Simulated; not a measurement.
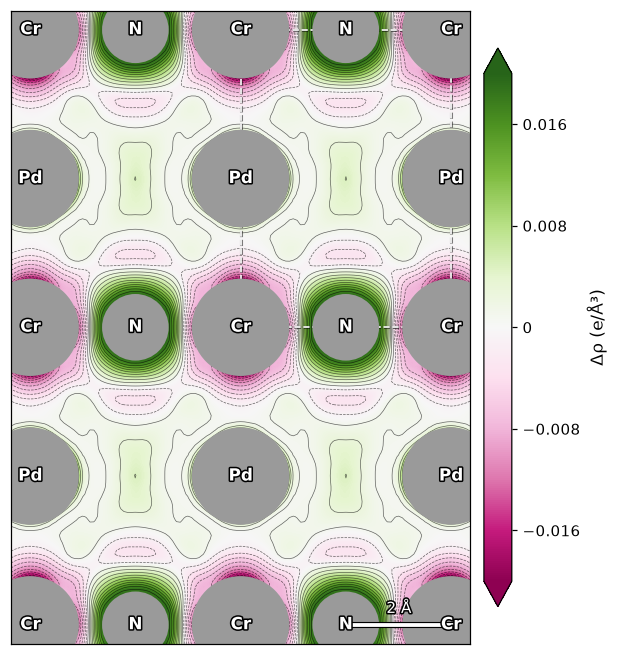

Cr$_{3}$PdN: difference of two self-consistent densities at the same geometry, ρ(r2SCAN) − ρ(PBE), on the (11̄0) plane of the conventional cell. Grey discs cover the cores, where the PAW densities can't be compared. Cores are masked to 0.9 Å (Cr), 0.9 Å (Pd) and 0.6 Å (N).

Space group Pm-3m; computed without spin polarisation. The cell comes from a database of computed structures, not from a measurement.

Both runs: unnamed code, scalar-relativistic, plane waves and PAW, same cutoff, k-points and PAW files (made with PBE).

### What differs between the two levels of theory?

Against PBE, and outside the masked cores, the largest gain lies at the edge of the masked core of N, and the largest loss lies at the edge of the masked core of Cr.
- Bader charges are Cr +0.86, Pd −0.95 and N −1.64 e with PBE and Cr +0.92, Pd −1.03 and N −1.71 e with r2SCAN.
- At this volume the pressure is −2 GPa with PBE and −7 GPa with r2SCAN.

Of two timed runs behind this (inputs of 5 atoms), the shorter needed 18 s of wall time and the longer 19 s, on 2 threads of Intel Xeon 6975P-C (Granite Rapids). The hosts were shared with other jobs. The program was a development build.
